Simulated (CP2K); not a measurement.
# A series of single points on YMg

System: YMg (Pm-3m, 2 atoms in the cell).
Method: Kohn-Sham DFT of a periodic cell, PBE, GTH-PBE with UZH-TZVP basis, no spin polarisation (CP2K 2026.2).

The 6 runs differ only in the geometry, by an even scaling of the cell at fixed fractional positions. The structure derives from an entry of the Crystallography Open Database.

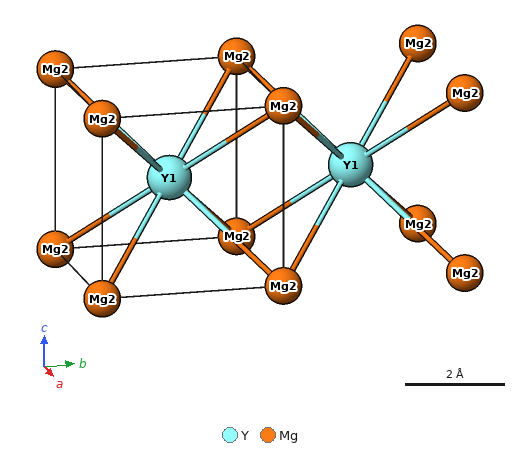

Figure 1. The structure of run 4 (ball-and-stick view of the cell of the calculation, repeated 1 × 2 × 1, seen slightly off an axis; atoms are numbered from 1 in the order of the input).

### Input of run 4
```
&GLOBAL
  PROJECT ymg_eos
  RUN_TYPE ENERGY_FORCE
  PRINT_LEVEL LOW
&END GLOBAL
&FORCE_EVAL
  METHOD QS
  STRESS_TENSOR ANALYTICAL
  &DFT
    BASIS_SET_FILE_NAME BASIS_MOLOPT_UZH
    POTENTIAL_FILE_NAME POTENTIAL_UZH
    WFN_RESTART_FILE_NAME previous-RESTART.kp
    &MGRID
      CUTOFF 1400
      REL_CUTOFF 60
      NGRIDS 4
    &END MGRID
    &QS
      METHOD GPW
      EPS_DEFAULT 1.0E-10
    &END QS
    &KPOINTS
      SCHEME MONKHORST-PACK 7 7 7
      GAMMA_CENTERED T
      SYMMETRY T
      SYMMETRY_BACKEND SPGLIB
    &END KPOINTS
    &SCF
      SCF_GUESS RESTART
      EPS_SCF 1.0E-6
      MAX_SCF 100
      ADDED_MOS 13
      CHOLESKY OFF
      EPS_EIGVAL 1.0E-7
      &DIAGONALIZATION ON
        ALGORITHM STANDARD
      &END DIAGONALIZATION
      &MIXING ON
        METHOD BROYDEN_MIXING
        ALPHA 0.4
        BETA 1.5
        NBUFFER 8
      &END MIXING
      &SMEAR ON
        METHOD FERMI_DIRAC
        ELECTRONIC_TEMPERATURE [K] 580.226
      &END SMEAR
    &END SCF
    &XC
      &XC_FUNCTIONAL
        &GGA_X_PBE
        &END GGA_X_PBE
        &GGA_C_PBE
        &END GGA_C_PBE
      &END XC_FUNCTIONAL
    &END XC
    &PRINT
      &KPOINTS ON
      &END KPOINTS
      &MULLIKEN ON
        &EACH
          QS_SCF 0
          GEO_OPT 0
          CELL_OPT 0
          MD 0
        &END EACH
        ADD_LAST NUMERIC
      &END MULLIKEN
      &MO ON
        ENERGIES T
        OCCUPATION_NUMBERS T
        &EACH
          QS_SCF 0
          GEO_OPT 0
          CELL_OPT 0
          MD 0
        &END EACH
        ADD_LAST NUMERIC
      &END MO
    &END PRINT
  &END DFT
  &SUBSYS
    &CELL
      A 3.8140934465 0.0000000000 0.0000000000
      B 0.0000000000 3.8140934465 0.0000000000
      C 0.0000000000 0.0000000000 3.8140934465
      PERIODIC XYZ
    &END CELL
    &COORD
      Y   1.9070467232 1.9070467232 1.9070467232
      Mg  0.0000000000 0.0000000000 0.0000000000
    &END COORD
    &KIND Y
      BASIS_SET TZVP-MOLOPT-PBE-GTH-q11
      POTENTIAL GTH-PBE-q11
    &END KIND
    &KIND Mg
      BASIS_SET TZVP-MOLOPT-PBE-GTH-q10
      POTENTIAL GTH-PBE-q10
    &END KIND
    &PRINT
      &ATOMIC_COORDINATES ON
      &END ATOMIC_COORDINATES
      &CELL ON
      &END CELL
    &END PRINT
  &END SUBSYS
  &PRINT
    &FORCES ON
    &END FORCES
    &STRESS_TENSOR ON
    &END STRESS_TENSOR
  &END PRINT
&END FORCE_EVAL
```

Command:
```bash
OMP_NUM_THREADS=1 cp2k.psmp -i ymg_eos.inp -o ymg_eos.out
```

Run 3 differs from it as follows:
```diff
-      A 3.8140934465 0.0000000000 0.0000000000
-      B 0.0000000000 3.8140934465 0.0000000000
-      C 0.0000000000 0.0000000000 3.8140934465
+      A 3.7635697036 0.0000000000 0.0000000000
+      B 0.0000000000 3.7635697036 0.0000000000
+      C 0.0000000000 0.0000000000 3.7635697036
-      Y   1.9070467232 1.9070467232 1.9070467232
+      Y   1.8817848518 1.8817848518 1.8817848518
```

### Results, with one run withheld

| run | volume per atom (Å³) | free energy per atom, from the lowest run given (meV) | pressure (GPa) |
| --- | --- | --- | --- |
| 1 | 25.567 | 26.86 | 4.07 |
| 2 | 26.110 | 14.96 | 2.95 |
| 3 | 26.654 | ? | ? |
| 4 | 27.742 | 0.00 | 0.10 |
| 5 | 28.286 | 1.03 | −0.70 |
| 6 | 28.830 | 4.66 | −1.43 |

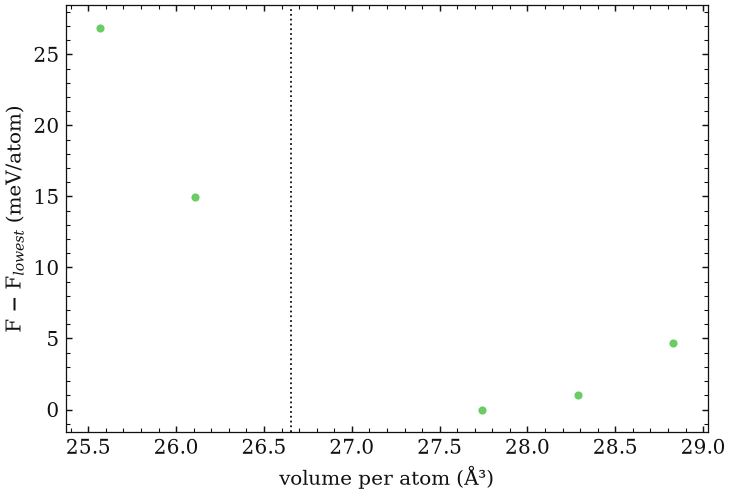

Figure 2. Free energy per atom of the runs given; the dotted line marks run 3.

Estimate the energy of run 3 from the others.

A cubic polynomial in V^(−2/3) (the Birch–Murnaghan form), fitted to the 5 runs given, misses them by under 0.01 meV per atom. With x = V^(−2/3) − 0.11041 Å⁻², it reads F = 1.4635 + 2021.6 x + 6.8537e+05 x² − 2.0369e+06 x³ (meV per atom). At run 3 it gives 6.70 meV per atom, and the run itself gives 6.71. The slope of the fit gives a pressure −dF/dV of 1.92 GPa there, and the run prints 1.92 GPa. The fit has its minimum at 27.809 Å³ per atom, where V d²F/dV² gives 42.2 GPa: the bulk modulus at this level, since symmetry fixes the shape and the positions.

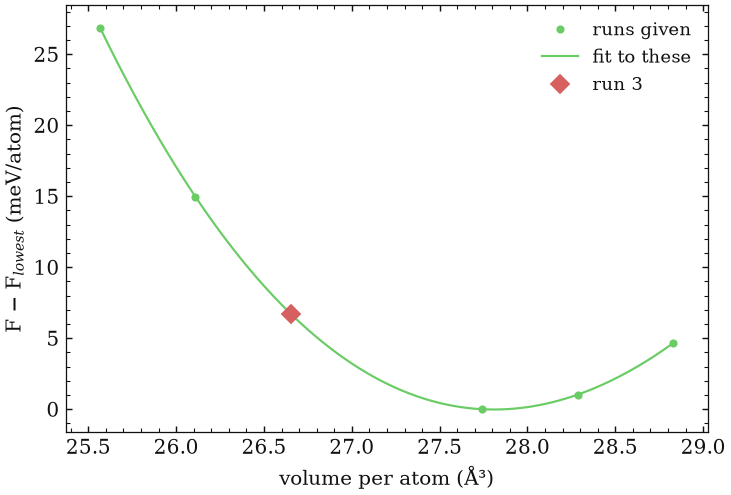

Figure 3. The fit and the withheld run.

### Some lines of the output (run 3)
```
[...]
 CELL| Volume [angstrom^3]:                                            53.308921
 CELL_REF| Volume [angstrom^3]:                                        53.308921
                        Smear method:                                FERMI_DIRAC
  Step     Update method      Time    Convergence         Total energy    Change
  Fermi energy:                                                 0.25372236778842
  Total energy:                                              -101.51455121971857
  Total energy (extrapolated to T->0):                       -101.51419985350523
 MO| E(Fermi):            0.253722 a.u.          6.904137 eV
```

Run times: 6 timed runs behind this (PBE single point; inputs of 2 atoms) needed 56 to 86 s of wall time each (median 74 s), on one thread of Arm Neoverse V1. The hosts were shared with other jobs.
